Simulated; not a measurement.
System: NbIr, space group P4/mmm (No. 123).

Structure:
```yaml
crystal:
  lattice:
    - [2.86133, 0.00000, 0.00000]
    - [0.00000, 2.86133, 0.00000]
    - [0.00000, 0.00000, 3.86952]
  atoms:
    - { symbol: Nb, position: [0.50000, 0.50000, 0.50000] }
    - { symbol: Ir, position: [0.00000, 0.00000, 0.00000] }
```

Computed with an electronic-structure code: third-order Birch-Murnaghan fit to density functional energies at scaled volumes of the given relaxed cell, shape and atoms relaxed at each volume (as far as symmetry leaves them free); energies count from the fitted minimum; plane waves with PAW datasets, Γ-centred k mesh. Level: r2SCAN, no spin polarisation.

wave cutoff 500 eV; k mesh 14×14×12; occupations Gaussian; smearing width 0.1 eV.

Predict the energy above the minimum and pressure against volume. The volume takes the values 14.890, 15.365, 15.840, 16.315, 16.791 Å³/atom.

A third-order Birch–Murnaghan fit gives V0 = 15.84 Å³/atom, B0 = 273 GPa and B′ = 4.4. The energy above the minimum is 54.3 meV/atom at volume 14.890 Å³/atom and 43.9 meV/atom at 16.791 Å³/atom; the lowest computed point is at volume 15.840 Å³/atom (0.0 meV/atom). The pressure falls from 19.40 GPa at volume 14.890 Å³/atom to −14.01 GPa at 16.791 Å³/atom, and changes sign near 15.84 Å³/atom. The solid is metallic at every point.

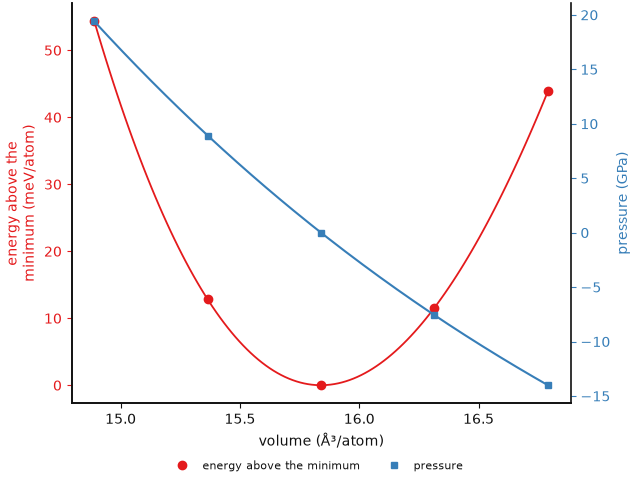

Wall times with 2 atoms in the input, where recorded: r2SCAN fixed-volume relaxation (4 runs), 73 to 77 s each; r2SCAN cell relaxation, 1.8 min. They ran on one thread of Arm Neoverse V1. Launch command: `dft run input.yaml --threads 1 --pin off --max-ram 2560MiB --backend cpu --events-out ev --progress --plain --runs-dir out`. Each time covers all that its run computed. The hosts were shared, and the program was a development build.
